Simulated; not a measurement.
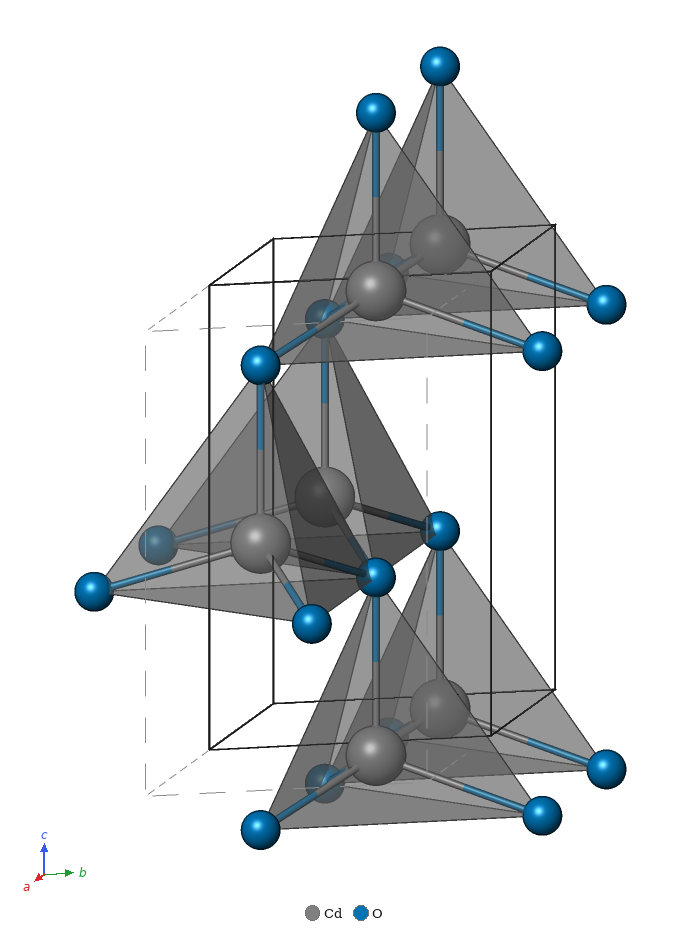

An orthographic polyhedral view of the structure, slightly off an axis. A block of 2×1×1 cells is shown, with one conventional unit cell in solid outline. A few atoms beyond the faces are included.

Cell constants: a = 3.730 Å, b = 3.730 Å, c = 5.947 Å, α = 90.00°, β = 90.00°, γ = 120.00°.

The composition is CdO.

### What is the Hermann-Mauguin symbol of the space group?

P6_3mc (No. 186), with Cd on 2b and O on 2b.

### What is the name of this structure type?

Wurtzite.

### What is the coordination of Cd?

Each Cd has four O in a tetrahedral arrangement at about 2.3 Å.

### What extended units do the bonds make?

The bonds build a three-dimensional framework.

### Identify the polyhedra and their connectivity.

The polyhedra are CdO4 tetrahedra; they share corners.

The model was built from a structure listed in the Materials Project. It was relaxed at fixed volume with the program, DFT PBE, scalar-relativistic, plane waves, PAW.

At this level of theory the cell isn't at rest (stretched, at -5 GPa), so its distances can differ from those at equilibrium, the more so the softer the solid.

Timing: a run of the PBE fixed-volume relaxation behind this (4 atoms in its input) needed 78 s of wall time on one thread of Arm Neoverse V1, with a peak memory of 0.43 GiB. Command: `dft run input.yaml --threads 1 --pin off --max-ram 2560MiB --backend cpu --events-out ev --progress --plain --runs-dir out`. The host was shared, so the time is rough. The program was a development build.
